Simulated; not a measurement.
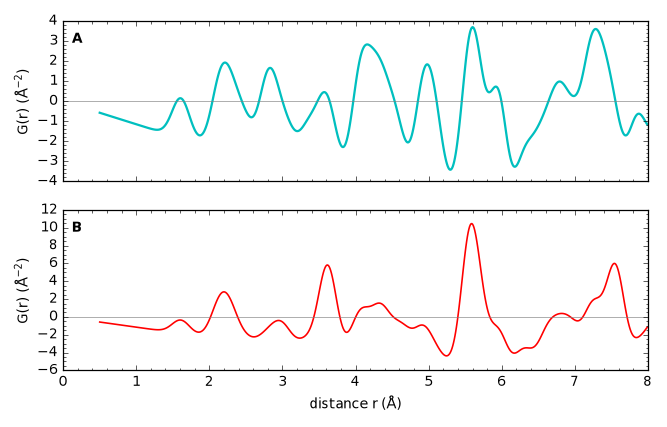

Two calculated pair distribution functions of the same structure of ZrSiO4, one with X-ray weights (atomic numbers) and one with neutron weights (tabulated coherent scattering lengths, natural isotope mix where the element has one), both with peak width σ = 0.12 Å. Structure used: the geometry relaxed with DFT, PAW plane waves, r2scan.

**Which curve is the neutron PDF?**

Curve A is the neutron PDF and B the X-ray PDF. The weight that changes most is that of O–O (first at 2.44 Å): 0.14 for X-rays, 0.45 for neutrons.

**Give the weight with which each partial g(r) enters the total (Faber–Ziman weights, summing to 1).**

```tsv
pair	X-ray	neutron
Zr–Zr	0.22	0.04
Zr–Si	0.15	0.05
Zr–O	0.35	0.28
Si–Si	0.03	0.01
Si–O	0.12	0.16
O–O	0.14	0.45
```

Scattering lengths used: Zr 7.16 fm, Si 4.15 fm, O 5.80 fm.

Timing: the run behind this (12 atoms in its input) took 99 s on 2 threads of Arm Neoverse V1. Command: `dft run input.yaml --threads 2 --pin off --max-ram 3584MiB --backend cpu --events-out ev --progress --plain --runs-dir out`. The host was shared, and the program was a development build.
